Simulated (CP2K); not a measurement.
**Energy of TaRu along an even scaling of the cell**

System: TaRu (Cmmm, 2 atoms in the cell).
Method: Kohn-Sham DFT of a periodic cell, PBE, GTH-PBE with UZH-TZVP basis, no spin polarisation (CP2K 2026.2).

The 6 runs differ only in the geometry, by an even scaling of the cell at fixed fractional positions. The structure derives from a Materials Project entry.

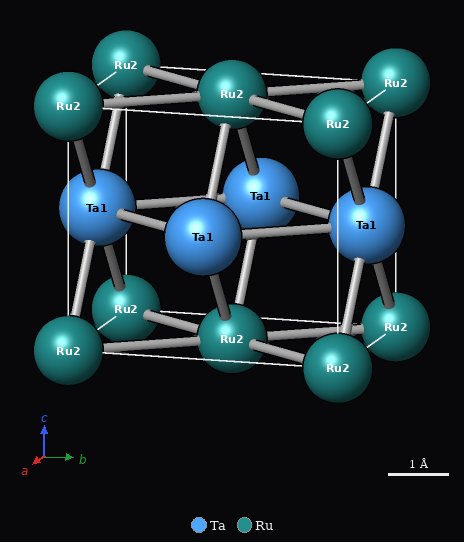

Figure 1. The structure of run 4 (ball-and-stick view of the cell 2 times as large as that of the calculation, set on its symmetry axes, seen slightly off an axis; atoms are numbered from 1 in the order of the input).

## Input of run 4
```
&GLOBAL
  PROJECT taru_eos
  RUN_TYPE ENERGY_FORCE
  PRINT_LEVEL LOW
&END GLOBAL
&FORCE_EVAL
  METHOD QS
  STRESS_TENSOR ANALYTICAL
  &DFT
    BASIS_SET_FILE_NAME BASIS_MOLOPT_UZH
    POTENTIAL_FILE_NAME POTENTIAL_UZH
    WFN_RESTART_FILE_NAME previous-RESTART.kp
    &MGRID
      CUTOFF 450
      REL_CUTOFF 60
      NGRIDS 4
    &END MGRID
    &QS
      METHOD GPW
      EPS_DEFAULT 1.0E-10
    &END QS
    &KPOINTS
      SCHEME MONKHORST-PACK 10 10 7
      GAMMA_CENTERED T
      SYMMETRY T
      SYMMETRY_BACKEND SPGLIB
    &END KPOINTS
    &SCF
      SCF_GUESS RESTART
      EPS_SCF 1.0E-6
      MAX_SCF 100
      ADDED_MOS 16
      CHOLESKY OFF
      EPS_EIGVAL 1.0E-7
      &DIAGONALIZATION ON
        ALGORITHM STANDARD
      &END DIAGONALIZATION
      &MIXING ON
        METHOD BROYDEN_MIXING
        ALPHA 0.4
        BETA 1.5
        NBUFFER 8
      &END MIXING
      &SMEAR ON
        METHOD FERMI_DIRAC
        ELECTRONIC_TEMPERATURE [K] 580.226
      &END SMEAR
    &END SCF
    &XC
      &XC_FUNCTIONAL
        &GGA_X_PBE
        &END GGA_X_PBE
        &GGA_C_PBE
        &END GGA_C_PBE
      &END XC_FUNCTIONAL
    &END XC
    &PRINT
      &KPOINTS ON
      &END KPOINTS
      &MULLIKEN ON
      &END MULLIKEN
      &MO ON
        ENERGIES T
        OCCUPATION_NUMBERS T
        &EACH
          QS_SCF 0
        &END EACH
        ADD_LAST NUMERIC
      &END MO
    &END PRINT
  &END DFT
  &SUBSYS
    &CELL
      ABC 2.8859139319 2.8859139318 4.1899895186
      ALPHA_BETA_GAMMA 90.0000000000 90.0000000000 109.5250180225
      PERIODIC XYZ
    &END CELL
    &COORD
      SCALED
      Ta  0.5000000000 0.5000000000 0.5000000000
      Ru  0.0000000000 0.0000000000 0.0000000000
    &END COORD
    &KIND Ta
      BASIS_SET TZVP-MOLOPT-PBE-GTH-q13
      POTENTIAL GTH-PBE-q13
    &END KIND
    &KIND Ru
      BASIS_SET TZVP-MOLOPT-PBE-GTH-q16
      POTENTIAL GTH-PBE-q16
    &END KIND
    &PRINT
      &ATOMIC_COORDINATES ON
      &END ATOMIC_COORDINATES
      &CELL ON
      &END CELL
      &SYMMETRY ON
      &END SYMMETRY
    &END PRINT
  &END SUBSYS
  &PRINT
    &FORCES ON
    &END FORCES
    &STRESS_TENSOR ON
    &END STRESS_TENSOR
  &END PRINT
&END FORCE_EVAL
```

Command:
```bash
OMP_NUM_THREADS=1 cp2k.psmp -i taru_eos.inp -o taru_eos.out
```

Lattice vectors (Å) and fractional positions of run 4:
```
   2.885914    0.000000    0.000000
  -0.964526    2.719961    0.000000
   0.000000    0.000000    4.189990
Ta  0.500000  0.500000  0.500000
Ru  0.000000  0.000000  0.000000
```

Run 3 has the same physical settings and fractional positions; its lattice vectors (Å) are:
```
   2.847685    0.000000    0.000000
  -0.951749    2.683931    0.000000
   0.000000    0.000000    4.134486
```

## Results, with one run withheld

| run | volume per atom (Å³) | free energy per atom, from the lowest run given (meV) | pressure (GPa) |
| --- | --- | --- | --- |
| 1 | 15.155 | 35.39 | 15.81 |
| 2 | 15.477 | 9.95 | 9.60 |
| 3 | 15.800 | ? | ? |
| 4 | 16.445 | 0.00 | −5.49 |
| 5 | 16.767 | 15.19 | −9.53 |
| 6 | 17.090 | 38.08 | −13.15 |

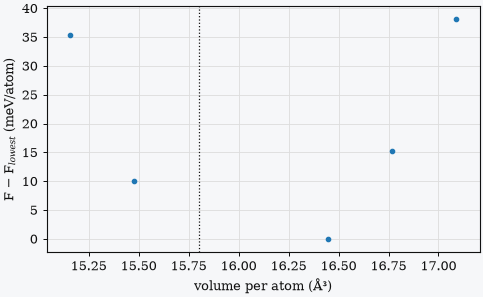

Figure 2. Free energy per atom of the runs given; the dotted line marks run 3.

Fit the runs given and predict run 3.

A cubic polynomial in V^(−2/3) (the Birch–Murnaghan form), fitted to the 5 runs given, misses them by at most 0.02 meV per atom. With x = V^(−2/3) − 0.15646 Å⁻², it reads F = −6.3255 − 1474 x + 1.0997e+06 x² + 1.4681e+06 x³ (meV per atom). At run 3 it gives −3.67 meV per atom, and the run itself gives −3.65. The slope of the fit gives a pressure −dF/dV of 4.01 GPa there, and the run prints 4.02 GPa. The fit has its minimum at 16.055 Å³ per atom, where V d²F/dV² gives 241 GPa. Cell shape and fractional positions are held, so this is the stiffness under even scaling; the relaxed bulk modulus wasn't computed.

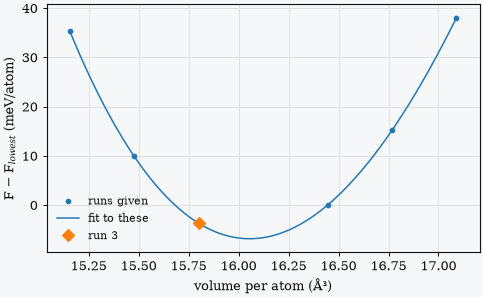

Figure 3. The fit and the withheld run.

## Some lines of the output (run 3)
```
[...]
 CELL| Volume [angstrom^3]:                                            31.599844
 CELL_REF| Volume [angstrom^3]:                                        31.599844
                        Smear method:                                FERMI_DIRAC
  Step     Update method      Time    Convergence         Total energy    Change
  Fermi energy:                                                 0.58066460592040
  Total energy:                                              -152.39084611170404
  Total energy (extrapolated to T->0):                       -152.39050231897363
 MO| E(Fermi):            0.580665 a.u.         15.800687 eV
```

Notes: Spin–orbit coupling is left out, which matters for Ta.

Run times: 6 timed runs behind this (PBE single point; inputs of 2 atoms) took 2.1 to 2.6 min of wall time each (median 2.4 min), on one thread of Arm Neoverse V2. The hosts were shared with other jobs.
